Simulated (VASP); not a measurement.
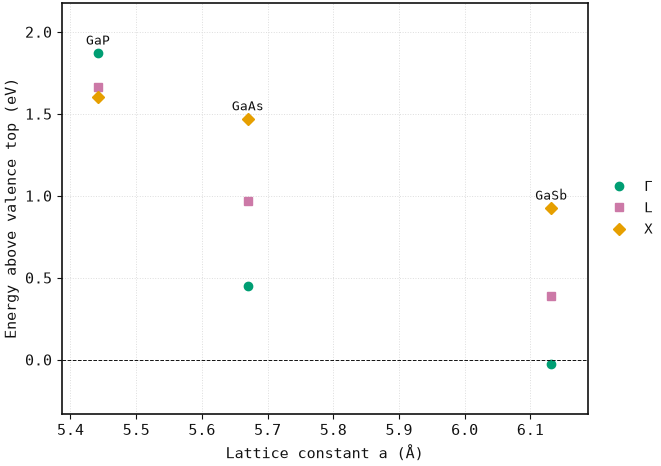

Lowest conduction level at each named k point, counted from the valence-band top at Γ, for three zincblende crystals against the lattice constant, each in the cell that this method relaxed. A negative value at Γ means that the s-like level, then filled, lies under the p-like triplet: the bands are inverted and there is no gap. All by VASP with AM05, without spin-orbit coupling, no moments; potentials: VASP PAW PBE potentials, release 64 (Ga_d, P) (GaP); VASP PAW PBE potentials, release 64 (As, Ga_d) (GaAs); VASP PAW PBE potentials, release 64 (Sb, Ga_d) (GaSb).

How does the value at Γ change from P to Sb?

GaP 1.87, GaAs 0.45 and GaSb −0.03 eV: it falls at each step to the heavier element.

| compound | a (Å) | k mesh | Γ (eV) | L (eV) | X (eV) |
| --- | --- | --- | --- | --- | --- |
| GaP | 5.442 | 8×8×8 | 1.87 | 1.66 | 1.61 |
| GaAs | 5.670 | 8×8×8 | 0.45 | 0.97 | 1.47 |
| GaSb | 6.132 | 8×8×8 | −0.03 | 0.39 | 0.93 |

The PAW data sets were made with another functional. Spin-orbit coupling is left out, which matters for Sb and As. LDA, GGA and most meta-GGA functionals understate gaps. GaP: measured GaP has its conduction bottom near X; the order of its valleys hangs on the functional and the volume. Measured GaSb has a positive gap at its own volume; this functional understates it.

Timing: 3 timed runs behind this (AM05 cell relaxation; inputs of 2 atoms) took 22 to 42 s of wall time each, on one MPI rank of AMD EPYC 9R45 (Zen 5) or Intel Xeon Platinum 8488C (Sapphire Rapids). Launch command: `mpirun -np 1 vasp_std > vasp.out`. The hosts were shared with other jobs, which can slow a run.
